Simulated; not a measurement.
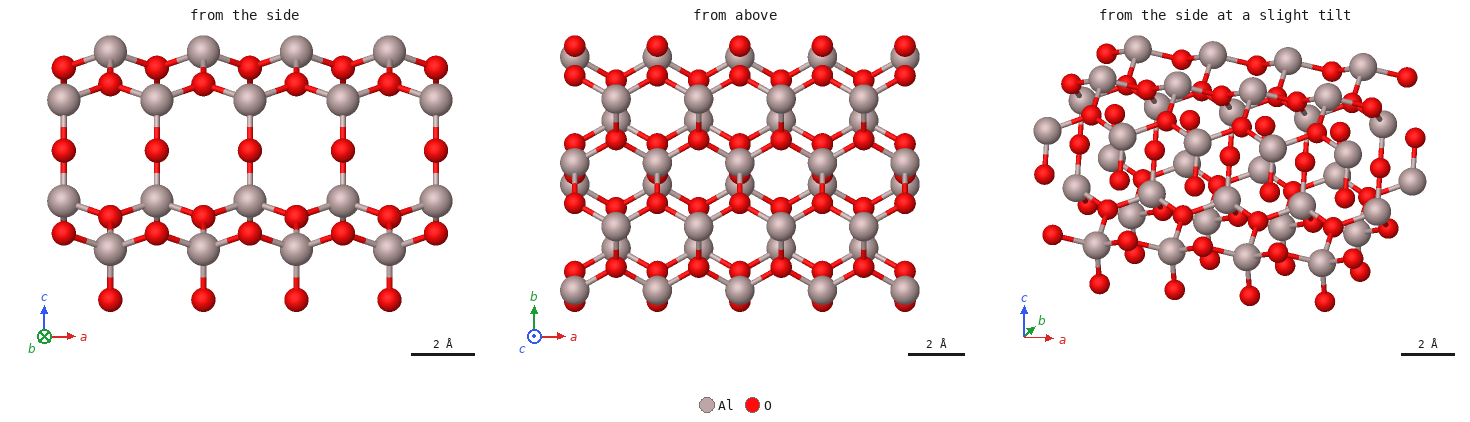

A ball-and-stick picture of a periodic slab, seen from the side, from above and from the side at a slight tilt. The surface normal points up in side views; the vacuum is left out. 4×2 cells are drawn in the plane, with atoms at the edges repeated.

The cell holds 4 Al, 6 O.

What is the thickness of the slab?

Answer. About 8 Å from the lowest to the highest atom.

How are the atoms bonded?

Answer. The contacts within bonding distance build Al2O3 layers parallel to the surface.

Its origin is a structure listed in the Materials Project. The crystal was then opened or pressed together across a cut. It went into a calculation with the program.

At this level of theory the run's own cell isn't at rest (forces up to 1.2 eV/Å), so its distances can differ from those at equilibrium, the more so the softer the solid.

Time and hardware: the r2SCAN single point behind this (10 atoms in its input) took 58 s of wall time on 2 threads of Arm Neoverse V2, with a peak memory of 0.84 GiB. The host was shared with other jobs. The program was a development build.
